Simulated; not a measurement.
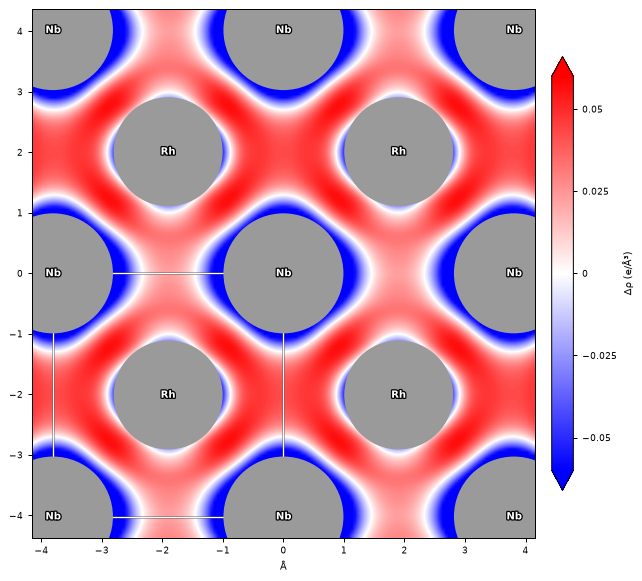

NbRh. Bonding charge density, ρ(crystal) − Σ ρ(neutral atoms): a map on the (11̄0) plane of the conventional cell, with grey discs over the atomic cores. Cores are masked to 1.0 Å (Nb) and 0.9 Å (Rh).

Space group P4/mmm; the calculation finds a residual pressure of about 8 GPa at this fixed cell.

Method: DFT PBE, scalar-relativistic, plane waves, PAW.

In a PAW calculation such maps are meaningful between the atoms, not at the nuclei.

Question: What does the deformation density say about the bonding?

Answer: Nb–Rh (2.77 Å): Δρ is +0.05 e/Å³ at the midpoint.
Nb–Nb (2.84 Å): Δρ is +0.05 e/Å³ at the midpoint (this contact isn't in the plane drawn).
Rh–Rh (2.84 Å): Δρ is +0.05 e/Å³ at the midpoint (this contact isn't in the plane drawn).
Over the whole cell, outside the masked cores, the largest gain, 0.07 e/Å³, lies 1.7 Å from a rhodium nucleus and 1.8 Å from a niobium one, and the largest loss lies at the edge of the masked core of Nb.
The rearranged charge, half the integral of |Δρ|, is about 0.38 e an atom.

Run time: 24 s on 1 thread of Arm Neoverse N1, on a shared host, peak memory 0.36 GiB.
